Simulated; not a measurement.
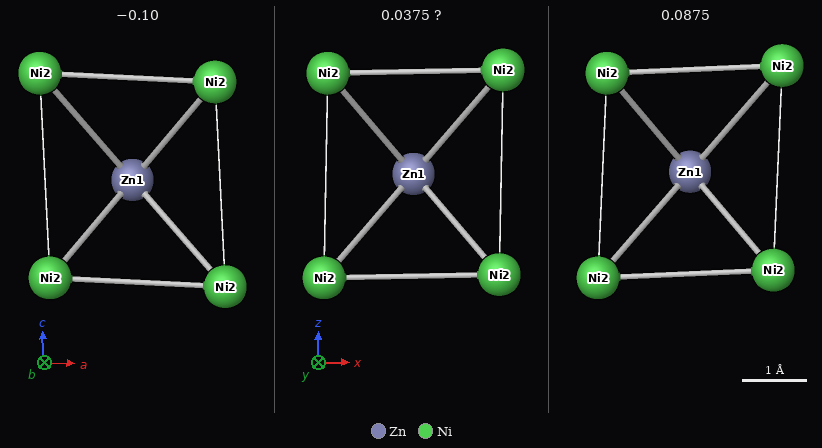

A scan of a crystal of ZnNi (P4/mmm): the cell is strained in shear in the xz plane, with the atoms kept at their fractional coordinates. x, y and z are the Cartesian axes of the input. The picture is a ball-and-stick view of the cell of the calculation, seen along the b axis.

Theory: DFT r2SCAN, scalar-relativistic, plane waves, PAW. Set-up: plane-wave cutoff 500 eV; k-point mesh 18 × 18 × 14; occupations gaussian; smearing width 0.15 eV; no spin polarisation. Energies (free energies at the smearing named) are counted from the cell as listed in its source, which wasn't relaxed.

```json
{"engineering shear strain": "−0.1000", "ΔE (meV/atom)": "37.3"}
{"engineering shear strain": "−0.0500", "ΔE (meV/atom)": "9.4"}
{"engineering shear strain": "0.0000", "ΔE (meV/atom)": "0.0"}
{"engineering shear strain": "0.0250", "ΔE (meV/atom)": "2.3"}
{"engineering shear strain": "0.0375", "ΔE (meV/atom)": "?"}
{"engineering shear strain": "0.0625", "ΔE (meV/atom)": "14.6"}
{"engineering shear strain": "0.0750", "ΔE (meV/atom)": "21.0"}
{"engineering shear strain": "0.0875", "ΔE (meV/atom)": "28.6"}
```

> Estimate the missing energy from the other rows, and compare with the calculation.

A straight line between the two neighbours gives 6.4 meV/atom. A cubic through the four nearest rows (0.0000, 0.0250, 0.0625, 0.0750) gives, with Lagrange weights, (−0.1000)(0.0) + (0.7500)(2.3) + (0.6000)(14.6) + (−0.2500)(21.0) = 5.2 meV/atom. The calculation gives 5.3 meV/atom, so the cubic is 0.1 meV/atom too low and the straight line 1.1 meV/atom too high, as the curve bends upwards here.

The whole profile:

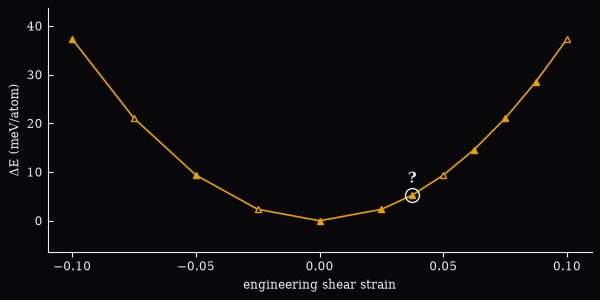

Limits of the set-up: an element that often carries a moment was run without spin polarisation.

Cost: 8 of the runs behind this (r2SCAN single point; inputs of 2 atoms) took 39 s to 2.4 min of wall time each (median 1.9 min), on one thread of Arm Neoverse V1. Launch command: `dft run input.yaml --threads 1 --pin off --max-ram 2560MiB --backend cpu --events-out ev --progress --plain --runs-dir out`. The hosts were shared, and the program was a development build.
